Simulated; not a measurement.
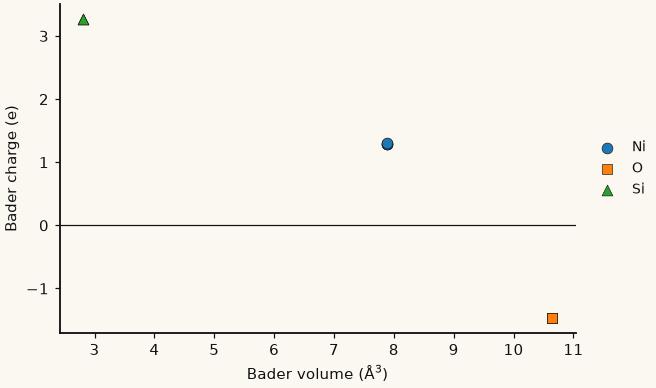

Describe the figure.

Bader charges of the atoms (positive: electrons lost), against the volumes of their basins. System: SiNi2O4, space group Fd-3m, 14 atoms in the cell, a database entry, rescaled. Method: DFT with PBE, PAW plane waves, Ueff = 5.4 eV on Ni d, spin-polarised, 5×5×5 k mesh, 420 eV cutoff, Fermi-Dirac smearing of 0.096 eV.

The Bader charges are Si +3.27 e, Ni +1.30 e and O −1.46 e. Summed over the cell, Si gives up most (6.5 e) and O takes most (11.7 e). O has the largest basins, 10.7 Å³ on average, and Si the smallest, 2.8 Å³.

The atoms aren't at rest in this cell (largest force 0.8 eV/Å), so the relaxed material can differ. The cell is at 27 GPa in this functional.

Cost: the run behind this (14 atoms in its input) took 72 s (wall time) on 2 threads (processor not recorded). The program was a development build.
